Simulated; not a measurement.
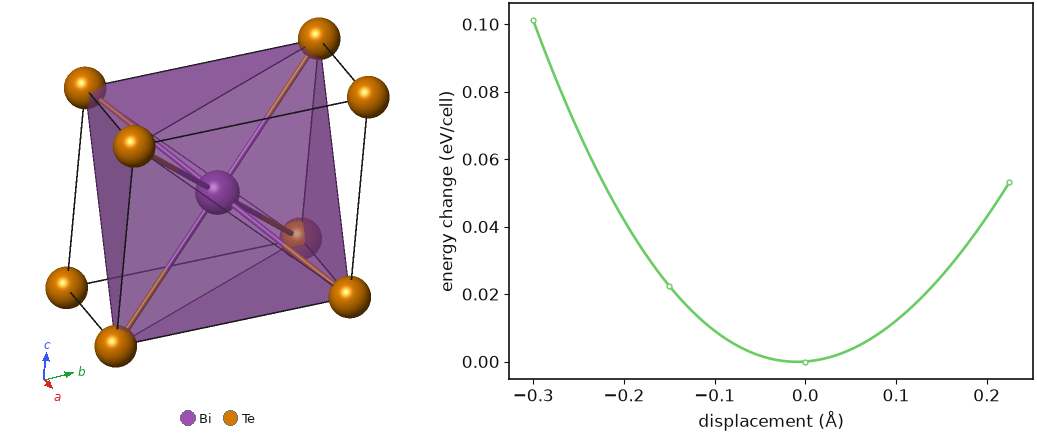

The picture above shows the energy change against displacement for BiTe, space group R-3m (No. 166). The cell is drawn beside the plot.

Structure:
```xyz
2
Lattice="2.4227 1.3988 3.3173 -2.4227 1.3988 3.3173 0.0000 -2.7975 3.3173" Properties=species:S:1:pos:R:3 pbc="T T T"
Bi    0.0000    0.0000    4.9759
Te    0.0000    0.0000    0.0000
```

Method: all atoms of one element of a crystal moved along a line, all else fixed, by plane-wave density functional theory with PAW datasets, free energies less that of the undisturbed cell, pressure positive in compression; scalar-relativistic. Level: PBE, no spin polarisation.

```json
{"setting": "wave cutoff", "value": "420 eV"}
{"setting": "k mesh", "value": "12×12×12"}
{"setting": "occupations", "value": "Gaussian"}
{"setting": "smearing width", "value": "0.15 eV"}
{"setting": "k shift", "value": "(0, 0, 0) (mesh steps)"}
{"setting": "start", "value": "as given"}
{"setting": "moved element", "value": "Bi"}
{"setting": "direction", "value": "(0, -0.8602, -0.51) (Cartesian unit vector)"}
```

From this curve and the settings, what does the calculation give for the force along the direction (sum over moved atoms) and pressure at the same points?

The force along the direction (sum over moved atoms) falls from 0.77 eV/Å at displacement −0.300 Å to −0.52 eV/Å at 0.225 Å, and changes sign near 0.00 Å. The pressure goes from 1.537 GPa at displacement −0.300 Å to 0.833 GPa at 0.225 Å, not monotonically, with a low of −0.028 GPa at 0.000 Å.

```csv
displacement (Å),force along the direction (sum over moved atoms) (eV/Å),pressure (GPa)
-0.300,0.77,1.537
-0.150,0.31,0.349
0.000,0.00,-0.028
0.225,-0.52,0.833
```

Caveats: reference crystal is not relaxed.

Cost: 4 of the runs behind this (PBE single point; inputs of 2 atoms) needed 11 to 66 s of wall time each, on one thread of Arm Neoverse V1 or Intel Xeon at 2.7 GHz. Launch command: `dft run input.yaml --threads 1 --pin off --max-ram 2560MiB --backend cpu --events-out ev --progress --plain --runs-dir out`. The hosts were shared with other jobs. The program was a development build.
